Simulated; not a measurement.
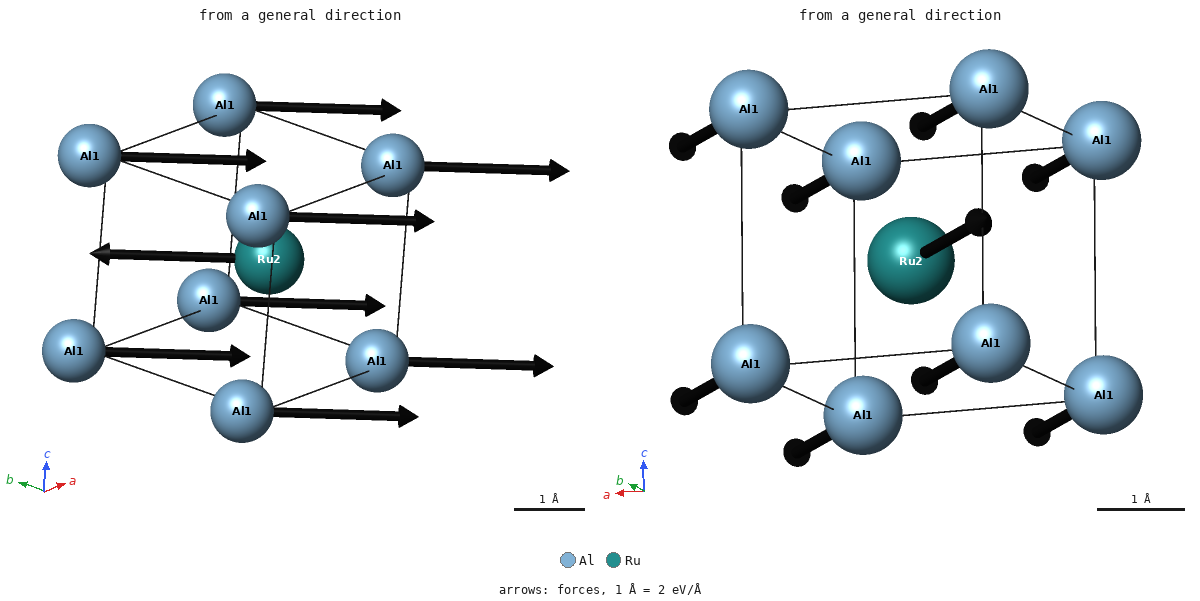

The figure gives a spheres-only picture of the atoms, viewed from two general directions. The box is the simulation cell; atoms on or close to its faces, edges and corners are drawn wherever they repeat. The arrows are the computed forces on the atoms.

System: AlRu. Results below were computed with DFT PBE, scalar-relativistic, plane waves, PAW; the settings were a cutoff energy of 420 eV, a 12×12×12 k-point mesh, Gaussian smearing of 0.1 eV, no spin polarisation.

Question: Are the forces small enough to call this converged?

Answer: No. The atoms still feel forces of up to about 4.3 eV/Å, far above a usual threshold of 0.01 to 0.03 eV/Å.

Question: On which atom is the force largest?

Answer: Al1 and Ru2, about 4.3 eV/Å.

Origin of the cell: a structure as deposited in the Crystallography Open Database. The cell was then strained or its atoms displaced on purpose. It went into a calculation with the program.

The PBE single point behind this (2 atoms in its input) took 31 s (wall time) on one thread (processor not recorded). Command: `dft run input.yaml --threads 1 --pin off --max-ram 1331MiB --backend cpu --events-out ev --progress --plain --runs-dir out`. The program was a development build.
